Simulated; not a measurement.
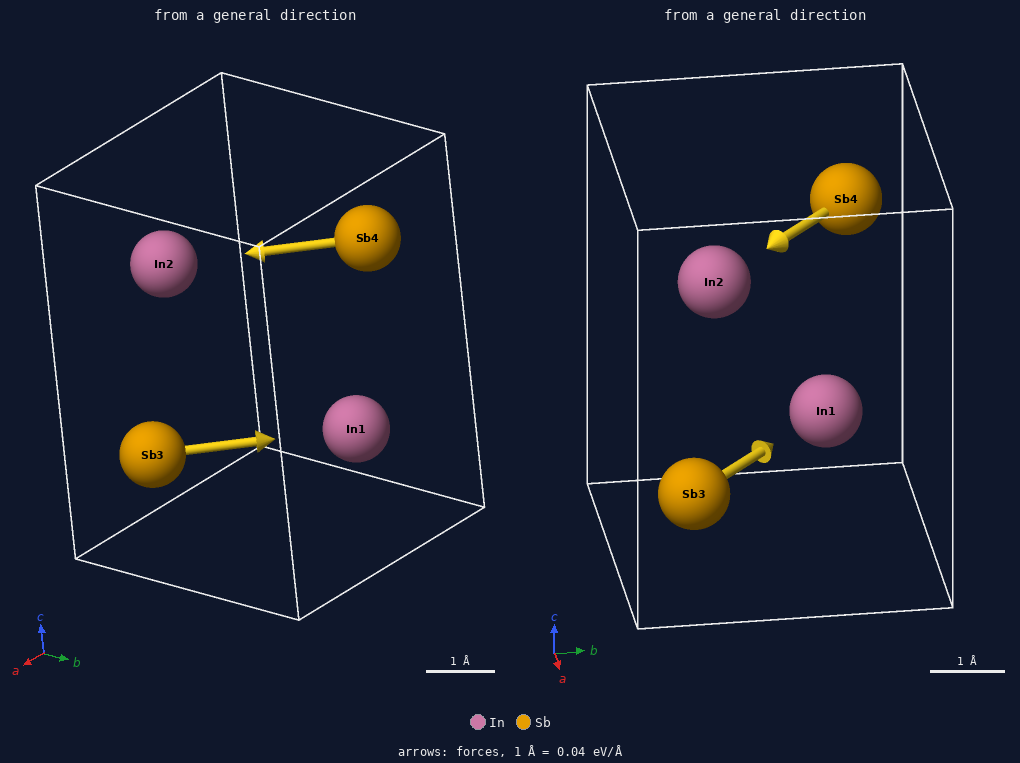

The image is a spheres-only drawing of a crystal, viewed from two general directions. Atoms at the boundary of the simulation cell (the box) are drawn once for each face, edge or corner they touch. The arrows are the computed forces on the atoms.

System: InSb. Method used: DFT PBEsol, scalar-relativistic, plane waves, PAW. It ran with 420 eV cutoff, 10×10×8 k-points, Gaussian smearing of 0.1 eV, no spin polarisation.

**Would an optimiser stop at this geometry?**

No. The atoms still feel forces of up to about 0.055 eV/Å, above a usual threshold of 0.01 to 0.03 eV/Å.

**Name the atom under the greatest force.**

Sb3 and Sb4, about 0.055 eV/Å.

Starting structure: a structure listed in the Materials Project. The cell was then strained or its atoms displaced on purpose. The program was used for an electronic-structure calculation on it.

Timing: the PBEsol single point behind this (4 atoms in its input) took 38 s of wall time on one thread (processor not recorded). The command was `dft run input.yaml --threads 1 --pin off --max-ram 1331MiB --backend cpu --events-out ev --progress --plain --runs-dir out`. The program was a development build.
